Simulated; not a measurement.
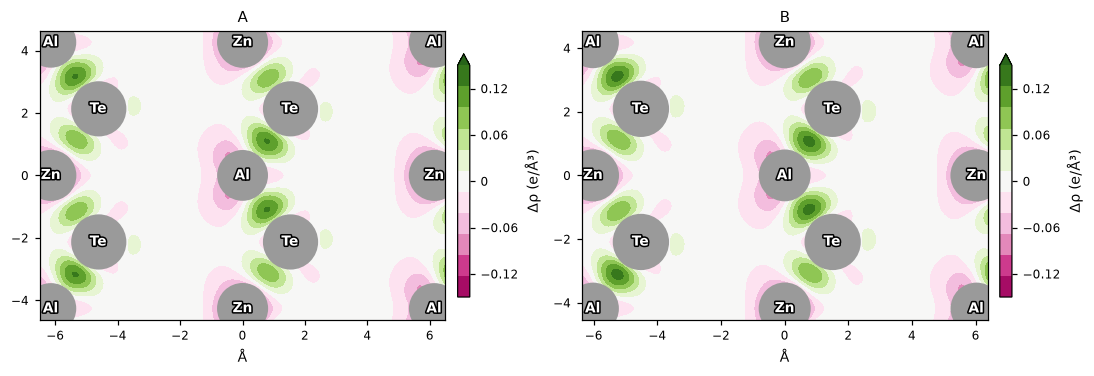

Al₂ZnTe₄: deformation density on the (110) plane of the conventional cell at two volumes, with the same fractional coordinates and one colour scale. Grey discs cover the cores. Panel A has 106 % of the volume of panel B.

Space group I-4; not relaxed (largest force 0.8 eV/Å).

All numbers below come from an electronic-structure code, DFT r2SCAN, scalar-relativistic, plane waves, PAW.

> How do bonds, bonding charge and pressure respond to this change of volume?

From B to A, Al–Te goes from 2.58 to 2.63 Å, and Δρ at its midpoint from +0.13 to +0.12 e/Å³.
From B to A, Te–Zn goes from 2.58 to 2.63 Å, and Δρ at its midpoint from +0.090 to +0.086 e/Å³.
The pressure is 3.5 GPa in B and 0.3 GPa in A.
Bader charges in B: Al +2.05, Zn +0.59 and Te −1.17 e; in A: Al +2.00, Zn +0.60 and Te −1.15 e.
The rearranged charge is 0.24 e an atom in B and 0.24 e in A.
The scaled cell isn't relaxed: forces reach 0.5 eV/Å.

Time and hardware: two timed runs behind this (inputs of 7 atoms) needed 2.5 min of wall time each, on 2 threads of Arm Neoverse N1. The hosts were shared with other jobs. The program was a development build.
